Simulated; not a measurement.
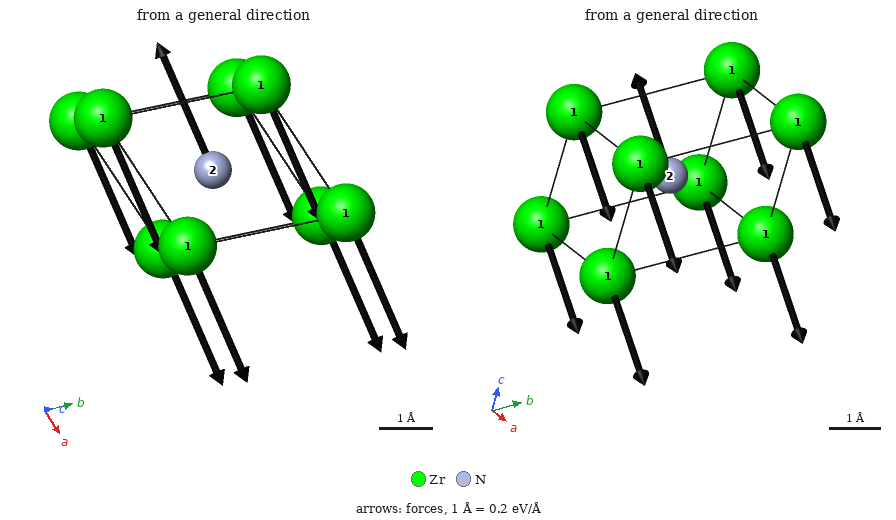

Drawn in the spheres-only manner and seen from two general directions. The edges of the cell (the run's own, in a reduced setting) are marked. The arrows are the computed forces on the atoms.

System: ZrN. Method used: DFT PBE, scalar-relativistic, plane waves, PAW. It ran with plane waves to 420 eV, k-points about 0.17 Å⁻¹ apart, Gaussian smearing of 0.1 eV, no spin polarisation.

**Is the structure at a minimum of the energy?**

No. The atoms still feel forces of up to about 0.47 eV/Å, far above a usual threshold of 0.01 to 0.03 eV/Å.

**Which atom feels the largest force?**

Zr1 and N2, about 0.47 eV/Å.

Origin of the cell: a structure as deposited in the Crystallography Open Database. The cell was then strained or its atoms displaced on purpose. The program was used for an electronic-structure calculation on it.

Timing: the PBE single point behind this (2 atoms in its input) took 28 s of wall time on one thread (processor not recorded). The program was a development build.
